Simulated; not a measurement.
Input file:

```
crystal:
  lattice:
    - [-4.5481927936, 4.5481927936, -4.5481927936]
    - [4.5481927936, -4.5481927936, -4.5481927936]
    - [-4.5481927936, -4.5481927936, 4.5481927936]
  atoms:
    - { symbol: Cr, position: [0.0, 0.25, 0.75], spin: 3.0 }
    - { symbol: B, position: [0.7457142888, 0.25, 1.0032766852] }
    - { symbol: B, position: [0.5, 0.25, 0.25] }
    - { symbol: B, position: [0.2532766852, -0.0042857112, 0.75] }
    - { symbol: B, position: [0.2532766852, 0.25, 0.4957142888] }
    - { symbol: B, position: [1.0, 0.9957142888, 1.0032766852] }
    - { symbol: B, position: [0.7467233148, -0.0032766852, 0.2424376036] }
    - { symbol: B, position: [0.5, 0.75, 0.75] }
    - { symbol: B, position: [0.4924376036, -0.0032766852, 0.4967233148] }
    - { symbol: B, position: [0.2542857112, 0.7575623964, 1.0042857112] }
    - { symbol: B, position: [0.0, 0.75, 0.25] }
    - { symbol: B, position: [0.7457142888, 0.5032766852, 0.75] }
    - { symbol: B, position: [0.7467233148, 0.7424376036, 0.4967233148] }
    - { symbol: B, position: [0.5075623964, 0.5042857112, 1.0042857112] }
    - { symbol: B, position: [0.2542857112, 0.5042857112, 0.2575623964] }
    - { symbol: B, position: [0.0, 0.5032766852, 0.4957142888] }
    - { symbol: P, position: [0.0, 0.5248614827, 0.75] }
    - { symbol: P, position: [0.7539153381, 0.5023446797, 0.0023446797] }
    - { symbol: P, position: [0.4984293417, 0.4960846619, 0.2484293417] }
    - { symbol: P, position: [0.2748614827, 0.25, 0.75] }
    - { symbol: P, position: [0.2523446797, 0.5023446797, 0.5039153381] }
    - { symbol: P, position: [0.0, 0.25, 0.0248614827] }
    - { symbol: P, position: [0.7476553203, 0.25, 0.2515706583] }
    - { symbol: P, position: [0.5015706583, -0.0023446797, 0.75] }
    - { symbol: P, position: [0.5015706583, 0.25, 0.4976553203] }
    - { symbol: P, position: [0.2523446797, 0.0039153381, 0.0023446797] }
    - { symbol: P, position: [0.0, -0.0023446797, 0.2515706583] }
    - { symbol: P, position: [0.7476553203, 0.7515706583, 0.75] }
    - { symbol: P, position: [0.7251385173, -0.0248614827, 0.4751385173] }
    - { symbol: P, position: [0.4984293417, 0.7484293417, -0.0039153381] }
    - { symbol: P, position: [0.2460846619, 0.7484293417, 0.2484293417] }
    - { symbol: P, position: [0.0, 0.7515706583, 0.4976553203] }
  host:
    lattice:
      - [0.0, 2.2740963968, 2.2740963968]
      - [2.2740963968, 0.0, 2.2740963968]
      - [2.2740963968, 2.2740963968, 0.0]
    atoms:
      - { symbol: B, position: [0.0, 0.0, 0.0] }
      - { symbol: P, position: [0.25, 0.25, 0.25] }
total_charge: -1
basis:
  ecutwfc: 420
  xc_grid: 2
kpoints:
  mp_grid: { grid: [2, 2, 2], shift: [0.5, 0.5, 0.5] }
hamiltonian:
  xc: pbe
scf:
  occupations: { method: gaussian, width: 0.01 }
output:
  forces: true
  stress: false
  eigenvalues: true
  populations: true
  charged_corrections:
    defect_position: [0.0, 0.25, 0.75]
    epsilon: [[9.2563, 0.0, 0.0], [0.0, 9.2563, 0.0], [0.0, 0.0, 9.2563]]
  write_density: true
  write_potential: true
  elf: true
  volumetric_format: npy
magnetization:
  spin_polarized: true
relax:
  adjacent_minimum: "off"
  f_tol: 0.025
  max_steps: 45
```

Launched as:

```sh
dft run input.yaml --threads 4 --pin off --max-ram 10240MiB --backend cpu --events-out ev --progress --plain --runs-dir out
```

The fields are those of the run's last geometry, not of the input's.

The program warned that a starting moment wasn't kept; spin-polarised, but the moments vanished.

Level of theory: DFT PBE, scalar-relativistic, plane waves, PAW.

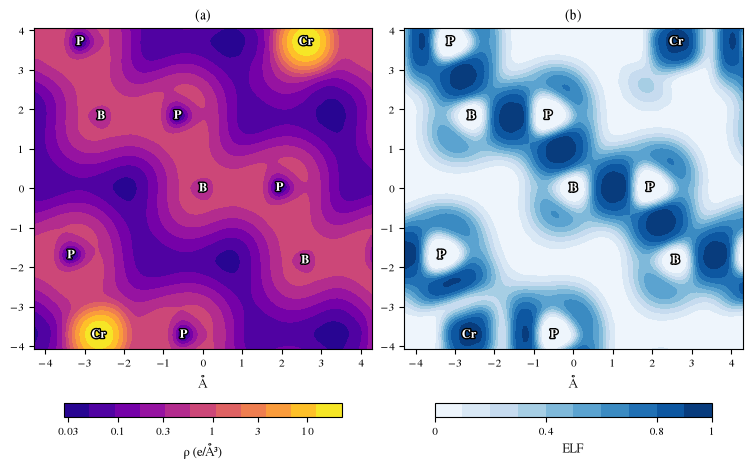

CrB₁₅P₁₆ (cell charge −1, with a compensating background) (cell with a defect). (a) valence pseudo-density; (b) electron localisation function on the (010) plane of the calculation cell.

Core electrons are frozen (PAW), and the valence fields are smoothed inside the atomic spheres.

> Describe what can be read from this map.

The plane passes through Cr, B and P nuclei. B–P (1.95 Å): the density is about 0.92 e/Å³ at the midpoint; the ELF peaks at about 0.95 between the atoms: a shared electron pair. Cr–P (2.14 Å): ρ is about 0.81 e/Å³ halfway; the ELF peaks at about 0.90 in the valence shell of P, 0.7 Å from its nucleus, and is about 0.60 at the midpoint. Between the atoms the lowest density in this plane is 0.04 e/Å³. The features right at Cr lie inside the PAW spheres, where the map follows smoothed inner orbitals and isn't to be read closely.

> Metal or insulator at this level of theory?

It is gapped, with a Kohn–Sham gap of 0.62 eV at the computed k-points (the band edges may lie off the mesh, which would make the gap smaller).

Time and hardware: a run of the PBE relaxation behind this (32 atoms in its input) took 44 s on 4 threads of Arm Neoverse V1, with a peak memory of 1.1 GiB. The machine was shared, and the program was a development build.
